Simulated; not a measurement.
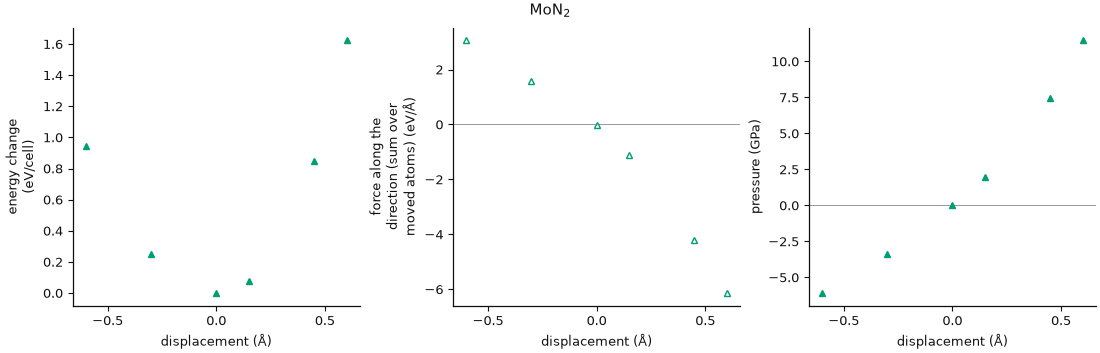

Plotted: energy change, force along the direction (sum over moved atoms) and pressure against displacement for MoN₂, space group C2/m (No. 12).

Starting cell:
```yaml
crystal:
  lattice:
    - [5.35614, -1.75188, 0.67969]
    - [5.35614, 1.75188, 0.67969]
    - [-1.09036, 0.00000, 3.55445]
  atoms:
    - { symbol: Mo, position: [0.37354, 0.37354, 0.68719] }
    - { symbol: Mo, position: [0.62646, 0.62646, 0.31281] }
    - { symbol: N, position: [0.19586, 0.19586, 0.28915] }
    - { symbol: N, position: [0.80414, 0.80414, 0.71085] }
    - { symbol: N, position: [0.44017, 0.44017, 0.22315] }
    - { symbol: N, position: [0.55983, 0.55983, 0.77685] }
```

How it was computed, with an electronic-structure code: one atom of a crystal moved along a line, all else fixed, by plane-wave density functional theory with PAW datasets, free energies less that of the undisturbed cell, pressure positive in compression; scalar-relativistic. Level: PBEsol, no spin polarisation.

wave cutoff 420 eV; k mesh 14×14×14; occupations Gaussian; smearing width 0.15 eV; k shift (0, 0, 0) (mesh steps); start relaxed; moved atom 3; direction (0, 0, 1) (Cartesian unit vector).

Question: Is the starting structure at a minimum along this coordinate?

Answer: Yes: the energy rises on both sides of the starting structure, which is therefore a minimum along this path.

Question: How does the force along the direction (sum over moved atoms) vary with displacement?

Answer: It falls from 3.07 eV/Å at displacement −0.60 Å to −6.14 eV/Å at 0.60 Å, and changes sign near 0.00 Å.

Timing: 6 of the runs behind this (PBEsol single point; inputs of 6 atoms) needed 38 to 57 s of wall time each (median 55 s), on one thread of AMD EPYC 9R45 (Zen 5). Launch command: `dft run input.yaml --threads 1 --pin off --max-ram 2560MiB --backend cpu --events-out ev --progress --plain --runs-dir out`. The hosts were shared, and the program was a development build.
